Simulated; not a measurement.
MnO2

```
CELL_PARAMETERS angstrom
2.87652 0.00000 0.00000
-1.43826 2.49114 0.00000
0.00000 0.00000 11.31306
ATOMIC_POSITIONS crystal
Mn 0.00000 0.00000 0.50000
Mn 0.00000 0.00000 0.00000
O 0.66667 0.33333 0.41556
O 0.66667 0.33333 0.08444
O 0.33333 0.66667 0.58444
O 0.33333 0.66667 0.91556
```

Space group P6₃/mmc; a cell that goes back to a database of computed crystals (as listed there, or changed since), not necessarily the ambient phase; spin-polarised.

Theory: Kohn-Sham DFT of a periodic cell, PBE, built-in PAW.

The density is the valence pseudo-density of a PAW calculation; it isn't the true density close to the nuclei.

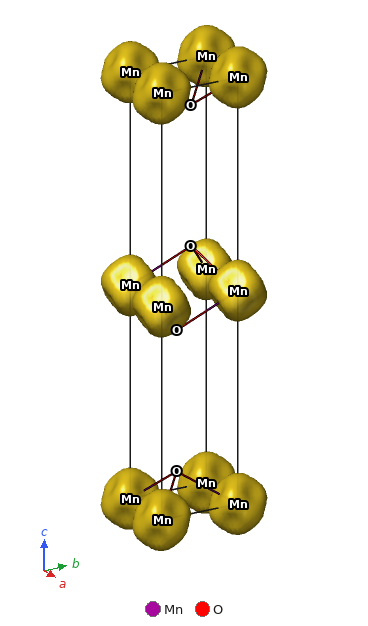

Figure 1. Isosurface of the magnetisation density (up minus down) at +0.4 e/Å³ (yellow), seen slightly off an axis. Sticks mark near contacts.

Question: Describe the spin distribution.

Answer: The largest spin moments sit on Mn: +2.5 μB (×2) in one cell of 6 atoms: parallel main moments (a ferromagnetic arrangement) in this solution. The cell of the calculation (6 atoms) carries 6.0 μB of net spin moment.

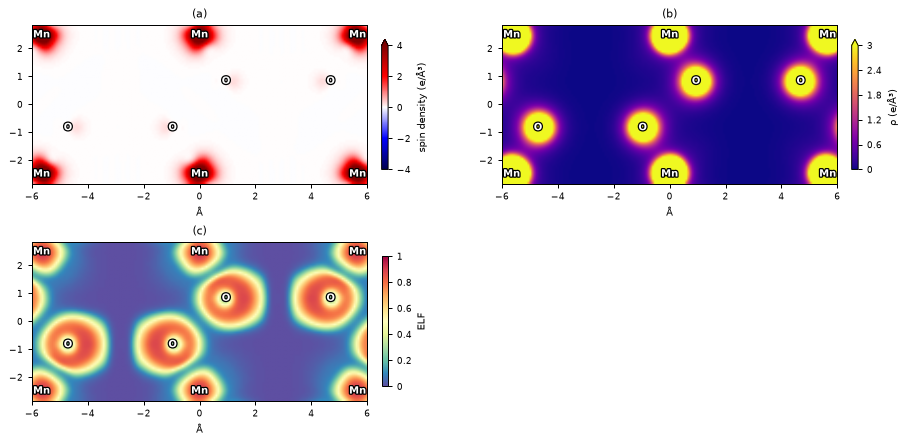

Figure 2. (a) spin density; (b) valence pseudo-density; (c) ELF on the (110) plane of the conventional cell.

Question: Read the bonding off the picture.

Answer: The plane passes through Mn and O nuclei.
Mn–O (1.92 Å): ρ at the midpoint is about 0.78 e/Å³; the ELF peaks at about 0.85 in the valence shell of O, 0.6 Å from its nucleus, and is about 0.25 at the midpoint; no shared electron pair shows on this line.
The density dies away to nearly zero in the voids.
The features right at Mn lie inside the PAW spheres, where the map follows smoothed inner orbitals and isn't to be read closely.

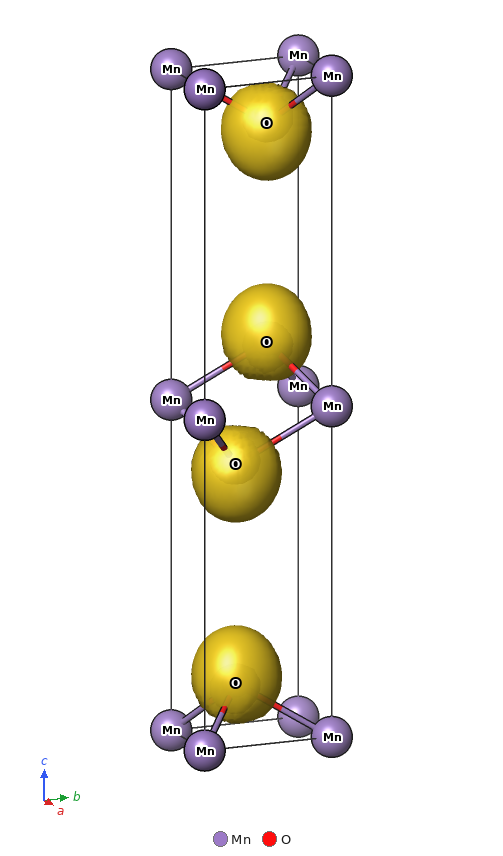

Figure 3. Isosurface of the ELF at 0.75 (yellow), seen slightly off an axis. Only the valence region is drawn (cores and ρ < 0.01 e/Å³ removed). Sticks mark near contacts.

Question: Identify the bonds, lone pairs and shells in this picture.

Answer: The surface consists of four regions wrapped around O (the valence shell of each), counted in one cell of 6 atoms. Any copies at cell faces, edges or corners count once.

Question: Does the calculation give a band gap?

Answer: It is gapped, with a Kohn–Sham gap of 1.0 eV on the k-point mesh, an upper bound to the gap of this method.

Run time: the PBE cell relaxation behind this (6 atoms in its input) took 78 s on 2 threads of Intel Xeon 6975P-C (Granite Rapids), with a peak memory of 0.49 GiB. The command was `dft run input.yaml --threads 2 --pin off --max-ram 5632MiB --backend cpu --events-out ev --progress --plain --runs-dir out`. The host was shared, so the time is rough. The program was a development build.
